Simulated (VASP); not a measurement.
## Ti: 7 runs along one coordinate

System: Ti (Fm-3m, 1 atom in the cell).
Method: Kohn-Sham DFT of a periodic cell, PBEsol, VASP PAW PBE potentials, recommended, no spin polarisation (VASP 6.6.1).

The 7 runs differ only in the geometry, by an even scaling of the cell at fixed fractional positions. The structure derives from an entry of the Crystallography Open Database.

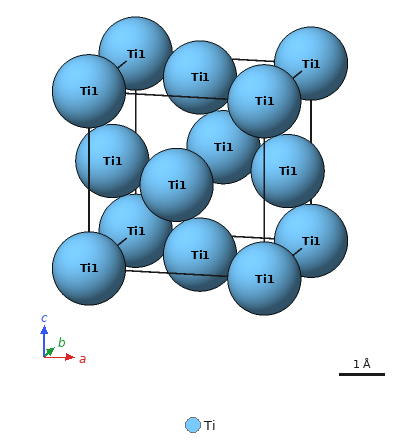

Figure 1. The structure of run 4 (spheres-only view of the cell 4 times as large as that of the calculation, set on its symmetry axes, seen slightly off an axis; atoms are numbered from 1 in the order of the input).

## INCAR of run 4
```
  ALGO = Normal
  EDIFF = 1E-7
  ENCUT = 520
  GGA = PS
  ISIF = 2
  ISMEAR = -1
  LASPH = T
  LCHARG = T
  LELF = T
  LREAL = F
  LVHAR = T
  LWAVE = F
  NBANDS = 12
  NELM = 80
  PREC = Accurate
  SIGMA = 0.05
```

## KPOINTS of run 4
```
k-points
0
Gamma
  11 11 11
```

## POSCAR of run 4
```
Ti
1.0
    0.0000000000      2.0300000000      2.0300000000
    2.0300000000      0.0000000000      2.0300000000
    2.0300000000      2.0300000000      0.0000000000
Ti
1
Direct
    0.0000000000      0.0000000000      0.0000000000
```

Command:
```bash
cat potpaw_PBE.64/Ti_sv/POTCAR > POTCAR
mpirun -np 1 vasp_std > vasp.out
```

Run 3 has the same physical settings and fractional positions; its lattice vectors (Å) are:
```
   0.000000    2.016375    2.016375
   2.016375    0.000000    2.016375
   2.016375    2.016375    0.000000
```

## Results, with one run withheld

| run | volume per atom (Å³) | free energy per atom, from the lowest run given (meV) | pressure (GPa) |
| --- | --- | --- | --- |
| 1 | 15.727 | 18.02 | 6.80 |
| 2 | 16.062 | 6.63 | 4.01 |
| 3 | 16.396 | ? | ? |
| 4 | 16.731 | 0.00 | −0.83 |
| 5 | 17.065 | 3.83 | −2.94 |
| 6 | 17.400 | 11.87 | −4.87 |
| 7 | 17.735 | 23.77 | −6.62 |

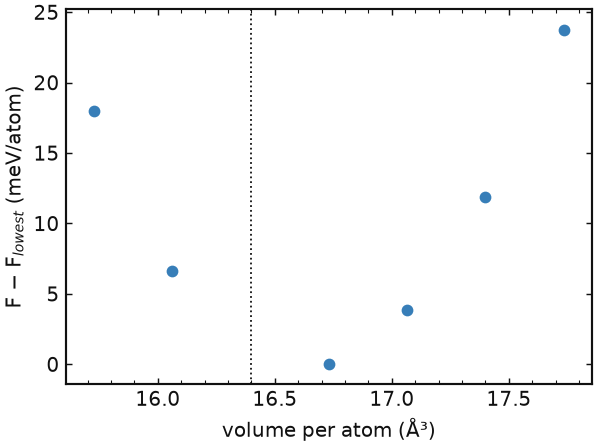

Figure 2. Free energy per atom of the runs given; the dotted line marks run 3.

Estimate the energy of run 3 from the others.

A cubic polynomial in V^(−2/3) (the Birch–Murnaghan form), fitted to the 6 runs given, misses them by at most 0.01 meV per atom. With x = V^(−2/3) − 0.15268 Å⁻², it reads F = 0.17418 − 993.15 x + 5.6178e+05 x² − 8.4374e+05 x³ (meV per atom). At run 3 it gives 0.80 meV per atom, and the run itself gives 0.78. The slope of the fit gives a pressure −dF/dV of 1.55 GPa there, and the run prints 1.48 GPa. The two needn't agree exactly: the fit is approximate, and the printed stress carries an error of its own. The fit has its minimum at 16.617 Å³ per atom, where V d²F/dV² gives 113 GPa: the bulk modulus at this level, since symmetry fixes the shape and the positions.

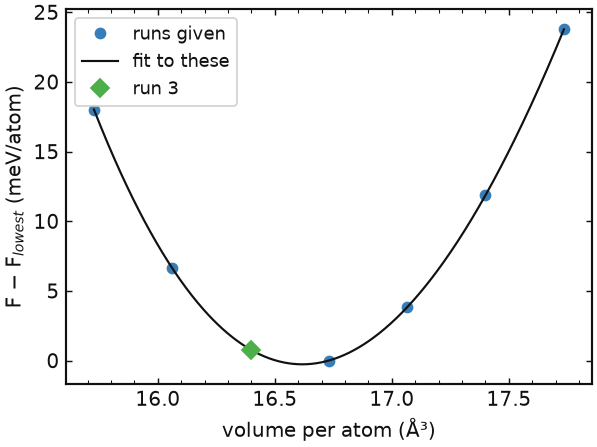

Figure 3. The fit and the withheld run.

## OSZICAR and lines of OUTCAR (run 3)
```
N       E                     dE             d eps       ncg     rms          rms(c)
DAV:   1     0.862599174322E+02    0.86260E+02   -0.64811E+03  1344   0.122E+03
DAV:   2    -0.499458354706E+01   -0.91255E+02   -0.89198E+02  1352   0.299E+02
DAV:   3    -0.927987799770E+01   -0.42853E+01   -0.42389E+01  1960   0.638E+01
DAV:   4    -0.934881212498E+01   -0.68934E-01   -0.68876E-01  1500   0.739E+00
DAV:   5    -0.935020054394E+01   -0.13884E-02   -0.13884E-02  1648   0.913E-01    0.923E+00
DAV:   6    -0.829747704718E+01    0.10527E+01   -0.21177E+00  1464   0.219E+01    0.242E+00
DAV:   7    -0.828160382527E+01    0.15873E-01   -0.12325E-01  1644   0.401E+00    0.135E+00
DAV:   8    -0.829245800515E+01   -0.10854E-01   -0.44433E-02  1384   0.275E+00    0.224E-01
DAV:   9    -0.829251303470E+01   -0.55030E-04   -0.52225E-03  1684   0.872E-01    0.926E-02
DAV:  10    -0.829257943610E+01   -0.66401E-04   -0.29559E-04  1448   0.207E-01    0.233E-02
DAV:  11    -0.829256318759E+01    0.16249E-04   -0.28673E-05  1600   0.629E-02    0.945E-03
DAV:  12    -0.829256259000E+01    0.59759E-06   -0.11972E-06  1460   0.142E-02    0.394E-03
DAV:  13    -0.829256288897E+01   -0.29897E-06   -0.89215E-07  1628   0.960E-03    0.175E-03
DAV:  14    -0.829256285127E+01    0.37695E-07   -0.48613E-08   944   0.245E-03
   1 F= -.82925629E+01 E0= -.82874707E+01  d E =-.101843E-01
[... from OUTCAR:]
  free energy    TOTEN  =        -8.29256285 eV
  energy without entropy =       -8.28237857  energy(sigma->0) =       -8.28747071
 E-fermi :   8.7188     XC(G=0): -11.9123     alpha+bet :-17.1327
  free  energy   TOTEN  =        -8.2925628513 eV
  energy  without entropy=       -8.2823785732  energy(sigma->0) =       -8.28747071
```

Wall time of the runs: PBEsol equation of state (5 runs), 9.7 to 10 s each; PBEsol single point, 11 s. They ran on one MPI rank of Intel Xeon Platinum 8259CL (Skylake/Cascade Lake). Each time covers all that its run computed. The hosts were shared with other jobs.
